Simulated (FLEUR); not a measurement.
# HfTe$_{2}$: 7 runs along one coordinate

System: HfTe$_{2}$ (P-3m1, 3 atoms in the cell).
Method: Kohn-Sham DFT of a periodic cell, PBE, all-electron, no spin polarisation (FLEUR MaX-R8.1 (later development tree)).

The 7 runs differ only in the geometry, by an even scaling of the cell at fixed fractional positions. The structure derives from a Materials Project entry.

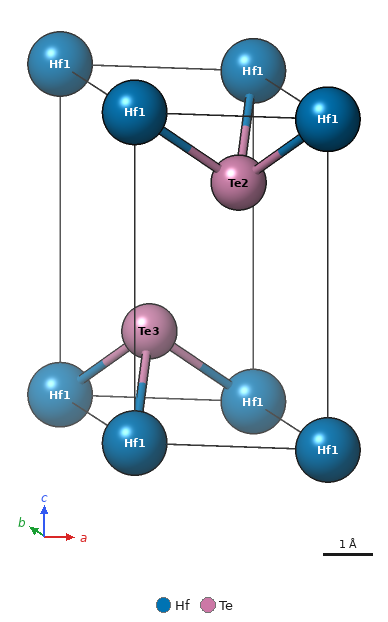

Figure 1. The structure of run 4 (ball-and-stick view of the cell of the calculation, seen slightly off an axis; atoms are numbered from 1 in the order of the input).

**Input of run 4**
```
<?xml version="1.0" encoding="UTF-8" standalone="no"?>
<fleurInput fleurInputVersion="0.39">
   <comment>
      HfTe2                                                                                               
   </comment>
   <calculationSetup>
      <cutoffs Kmax="3.8" Gmax="11.8" GmaxXC="11.8" numbands="0"/>
      <scfLoop itmax="60" minDistance="0.00001" maxIterBroyd="15" imix="Anderson" alpha="0.05" precondParam="0.0" spinf="2.0" sdNocoIR="T"/>
      <coreElectrons ctail="T" frcor="F" kcrel="0" coretail_lmax="0"/>
      <xcFunctional name="pbe" relativisticCorrections="F"/>
      <magnetism jspins="1"/>
      <soc l_soc="F" theta="0.0" phi="0.0" spav="F"/>
      <expertModes spex="0" secvar="F"/>
      <geometryOptimization l_f="T" forcealpha="1.0" forcemix="BFGS" epsdisp="0.0005" epsforce="0.0002"/>
      <ldaU l_linMix="F" mixParam="0.05" spinf="1.0"/>
   </calculationSetup>
   <cell>
      <bzIntegration valenceElectrons="70.0" mode="hist" fermiSmearingEnergy="0.00183747">
         <kPointListSelection listName="default-1"/>
         <!-- k-points included here -->
         <xi:include xmlns:xi="http://www.w3.org/2001/XInclude" href="kpts.xml"> </xi:include>
      </bzIntegration>
      <!-- symmetry operations included here -->
      <xi:include xmlns:xi="http://www.w3.org/2001/XInclude" href="sym.xml"> </xi:include>
      <bulkLattice scale="1.0">
         <bravaisMatrix>
            <row-1>    7.5445428676583282     0.0000000000000000     0.0000000000000000</row-1>
            <row-2>   -3.7722714339236507     6.5337657833995895     0.0000000000000000</row-2>
            <row-3>    0.0000000000000000     0.0000000000000000    13.2892395307498532</row-3>
         </bravaisMatrix>
      </bulkLattice>
   </cell>
   <atomSpecies>
      <species name="Hafnium (Hf)" element="Hf" atomicNumber="72">
         <mtSphere radius="2.64" gridPoints="879" logIncrement="0.015"/>
         <atomicCutoffs lmax="11" lnonsphr="8"/>
         <electronConfig flipSpins="F">
            <coreConfig>(1s1/2) (2s1/2) (2p1/2) (2p3/2) (3s1/2) (3p1/2) (3p3/2) (4s1/2) (3d3/2) (3d5/2) (4p1/2) (4p3/2) (4d3/2) (4d5/2)</coreConfig>
            <valenceConfig>(5s1/2) (5p1/2) (5p3/2) (6s1/2) (4f5/2) (4f7/2) (5d3/2) (5d5/2)</valenceConfig>
            <stateOccupation state="(5d3/2)" spinUp="0.400000" spinDown="0.400000"/>
            <stateOccupation state="(5d5/2)" spinUp="0.600000" spinDown="0.600000"/>
         </electronConfig>
         <energyParameters s="6" p="6" d="5" f="4"/>
         <lo type="SCLO" l="0" n="5" eDeriv="0"/>
         <lo type="SCLO" l="1" n="5" eDeriv="0"/>
         <lo type="SCLO" l="2" n="5" eDeriv="2"/>
         <lo type="SCLO" l="3" n="4" eDeriv="2"/>
      </species>
      <species name="Tellurium (Te)" element="Te" atomicNumber="52">
         <mtSphere radius="2.26" gridPoints="771" logIncrement="0.017"/>
         <atomicCutoffs lmax="9" lnonsphr="7"/>
         <electronConfig flipSpins="F">
            <coreConfig>(1s1/2) (2s1/2) (2p1/2) (2p3/2) (3s1/2) (3p1/2) (3p3/2) (4s1/2) (3d3/2) (3d5/2)</coreConfig>
            <valenceConfig>(4p1/2) (4p3/2) (5s1/2) (4d3/2) (4d5/2) (5p1/2) (5p3/2)</valenceConfig>
            <stateOccupation state="(5p1/2)" spinUp="0.666667" spinDown="0.666667"/>
            <stateOccupation state="(5p3/2)" spinUp="1.333333" spinDown="1.333333"/>
         </electronConfig>
         <energyParameters s="5" p="5" d="5" f="4"/>
         <lo type="SCLO" l="1" n="4" eDeriv="0"/>
         <lo type="SCLO" l="1" n="4" eDeriv="1"/>
         <lo type="SCLO" l="2" n="4" eDeriv="0"/>
         <lo type="SCLO" l="2" n="4" eDeriv="1"/>
         <lo type="SCLO" l="0" n="5" eDeriv="2"/>
         <lo type="SCLO" l="3" n="4" eDeriv="2"/>
      </species>
   </atomSpecies>
   <atomGroups>
      <atomGroup species="Hafnium (Hf)">
         <relPos label="                   1">.0000000000 .0000000000 .0000000000</relPos>
         <force calculate="T" relaxXYZ="TTT"/>
      </atomGroup>
      <atomGroup species="Tellurium (Te)">
         <relPos label="                   2">-1.000/3.000 1.000/3.000 -.2473006500</relPos>
         <relPos label="                   3">1.000/3.000 -1.000/3.000 .2473006500</relPos>
         <force calculate="T" relaxXYZ="TTT"/>
      </atomGroup>
   </atomGroups>
   <output dos="F" band="F" slice="F">
      <checks vchk="F" cdinf="F"/>
      <bandDOS minEnergy="-.5*Htr" maxEnergy="0.5*Htr" sigma="0.015" storeEVData="T"/>
      <vacuumDOS vacdos="F" integ="F" star="F" nstars="0" locx1="0.0" locy1="0.0" locx2="0.0" locy2="0.0" nstm="0" tworkf="0.0"/>
      <unfoldingBand unfoldBand="F" supercellX="1" supercellY="1" supercellZ="1"/>
      <plotting iplot="0" polar="F">
         <plot TwoD="T" vec1="  1.0  0.0  0.0" vec2="  0.0  1.0  0.0" vec3="  0.0  0.0  1.0" zero="  0.0  0.0  0.0" file="plot"/>
      </plotting>
      <chargeDensitySlicing numkpt="0" minEigenval="0.0" maxEigenval="0.0" nnne="0" pallst="F"/>
      <specialOutput eonly="F"/>
      <moessbauerParams electricFieldGradient="T" isomerShift="T" coreHyperfine="T" valenceHyperfine="T"/>
      <magneticCircularDichroism mcd="F" energyLo="-10.0" energyUp="0.0"/>
   </output>
  <!-- We include the file relax.xml here to enable relaxations (see documentation) -->
  <xi:include xmlns:xi="http://www.w3.org/2001/XInclude" href="relax.xml"> <xi:fallback/> </xi:include>
</fleurInput>
```

Command:
```bash
inpgen -f crystal.txt -profile fastHighL; fleur_MPI
```

Run 6 has the same physical settings and fractional positions; its lattice vectors (Å) are:
```
   4.044938    0.000000    0.000000
  -2.022469    3.503019    0.000000
   0.000000    0.000000    7.124904
```

**Results, with one run withheld**

| run | volume per atom (Å³) | free energy per atom, from the lowest run given (meV) |
| --- | --- | --- |
| 1 | 30.416 | 32.31 |
| 2 | 31.063 | 16.50 |
| 3 | 31.711 | 5.62 |
| 4 | 32.358 | 0.49 |
| 5 | 33.005 | 0.00 |
| 6 | 33.652 | ? |
| 7 | 34.299 | 12.40 |

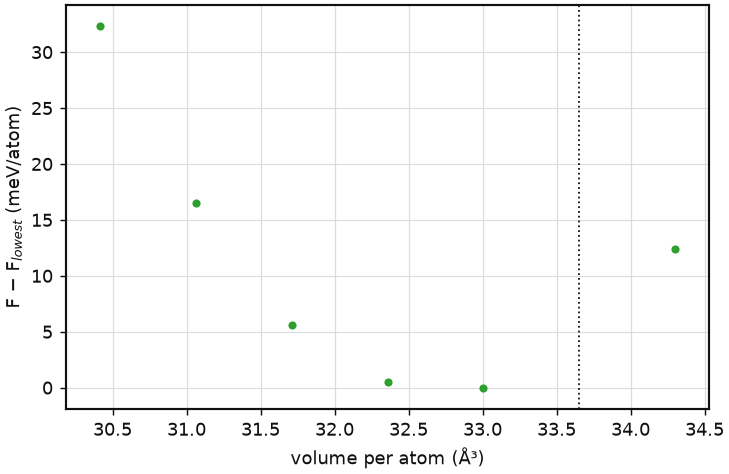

Figure 2. Free energy per atom of the runs given; the dotted line marks run 6.

Fit the runs given and predict run 6.

A cubic polynomial in V^(−2/3) (the Birch–Murnaghan form), fitted to the 6 runs given, misses them by at most 0.18 meV per atom. With x = V^(−2/3) − 0.09901 Å⁻², it reads F = 1.9977 + 3640.3 x + 1.3612e+06 x² − 1.3282e+07 x³ (meV per atom). At run 6 it gives 4.04 meV per atom, and the run itself gives 4.53. The fit has its minimum at 32.747 Å³ per atom, where V d²F/dV² gives 58.7 GPa. Cell shape and fractional positions are held, so this is the stiffness under even scaling; the relaxed bulk modulus wasn't computed and can be far lower in a crystal of layers, chains or molecules like this one.

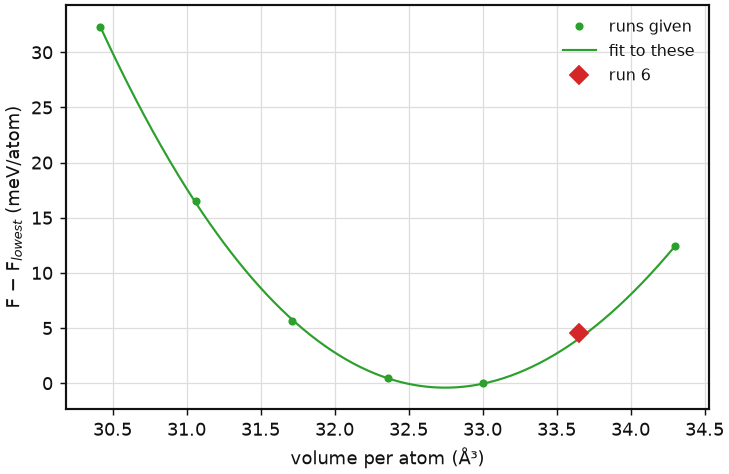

Figure 3. The fit and the withheld run.

**Output (run 6)**
```
Welcome to FLEUR        (www.flapw.de)
      MaX-Release 8.1          (www.max-centre.eu)

 ========== k-point set info ==========
 Selected k-point list: default-1
 k-point list type: mesh
 8 x 8 x 4
 Number of k points: 35

 ------------Calculation Setup---------------------------
 Number of MPI-tasks      :            1
 Number of PE/node        :            1
 Number of OMP-threads    :            1
 Most efficient MPI parallelization for:
           1           5           7          35
 Additional eigenvalue parallelization possible
 Number of basis functions:          779
 Approximate size of matrices (H+S) per k-point:         0.009 GB
 --------------------------------------------------------

 Iteration:     1   Distance:       6.97282816 me/bohr^3

 Iteration:     2   Distance:       6.36074922 me/bohr^3

 Iteration:     3   Distance:       3.81726189 me/bohr^3

 Iteration:     4   Distance:       2.61872720 me/bohr^3

 Iteration:     5   Distance:       1.46283419 me/bohr^3

 Iteration:     6   Distance:       0.94085482 me/bohr^3

 Iteration:     7   Distance:       0.56404295 me/bohr^3

 Iteration:     8   Distance:       0.26922657 me/bohr^3

 Iteration:     9   Distance:       0.13995736 me/bohr^3

 Iteration:    10   Distance:       0.04608328 me/bohr^3

 Iteration:    11   Distance:       0.00769137 me/bohr^3

 Iteration:    12   Distance:       0.00666913 me/bohr^3

 Iteration:    13   Distance:       0.00115569 me/bohr^3

 Iteration:    14   Distance:       0.00044935 me/bohr^3

 Iteration:    15   Distance:       0.00023018 me/bohr^3

 Iteration:    16   Distance:       0.00019478 me/bohr^3

 Iteration:    17   Distance:       0.00013153 me/bohr^3

 Iteration:    18   Distance:       0.00004832 me/bohr^3

 Iteration:    19   Distance:       0.00001129 me/bohr^3

 Iteration:    20   Distance:       0.00000440 me/bohr^3

 ********************************************************************
 Run finished successfully
 Stop message:
   all done
 ********************************************************************
```

Notes: Spin–orbit coupling is left out, which matters for Hf.

Wall time of the runs with 3 atoms in the input: PBE equation of state (6 runs), 2.2 to 2.7 min each; PBE single point, 3.9 min. They ran on one thread of Arm Neoverse V1. Each time covers all that its run computed. The hosts were shared, so the times are rough.
